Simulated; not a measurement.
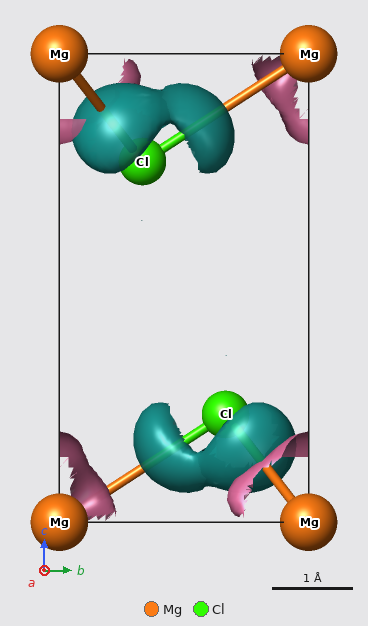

The picture shows: MgCl₂. Bonding charge density, ρ(crystal) − Σ ρ(neutral atoms): teal surfaces at +0.05 and pink ones at −0.05 e/Å³, in the conventional cell seen along the a axis (the regions close to the nuclei are left out). Cores are masked to 0.9 Å (Mg) and 0.7 Å (Cl).

Space group P-3m1.

Computed with DFT r2SCAN, scalar-relativistic, plane waves, PAW.

Core electrons are frozen (PAW), so the fields are smoothed inside the atomic spheres.

```
Mg Cl
1.0
     3.64100    0.00000    0.00000
    -1.82050    3.15320    0.00000
     0.00000    0.00000    5.92700
Mg Cl
1 2
Direct
  0.00000 0.00000 0.00000
  0.33333 0.66667 0.23000
  0.66667 0.33333 0.77000
```

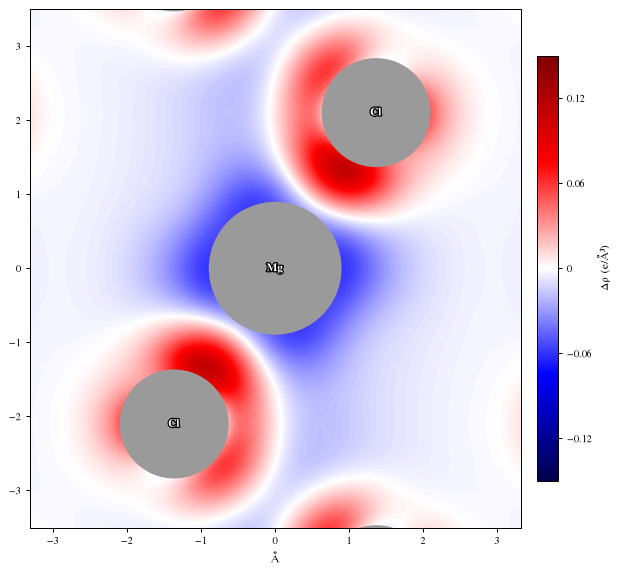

The same field as a map on the (110) plane of the conventional cell, with grey discs over the atomic cores.

Question: Read the map: where is density gained and where lost?

Answer: Cl–Mg (2.51 Å): Δρ is +0.05 e/Å³ at the midpoint.
Over the whole cell, outside the masked cores, the largest gain lies at the edge of the masked core of Cl, and the largest loss lies at the edge of the masked core of Mg.
The rearranged charge, half the integral of |Δρ|, is about 0.20 e an atom.
Bader charges: Mg +1.74 and Cl −0.87 e.

Timing: the run behind this (3 atoms in its input) took 18 s of wall time on one thread of Intel Xeon 6975P-C (Granite Rapids). Command: `dft run input.yaml --threads 1 --pin off --max-ram 2560MiB --backend cpu --events-out ev --progress --plain --runs-dir out`. The host was shared, so the time is rough. The program was a development build.
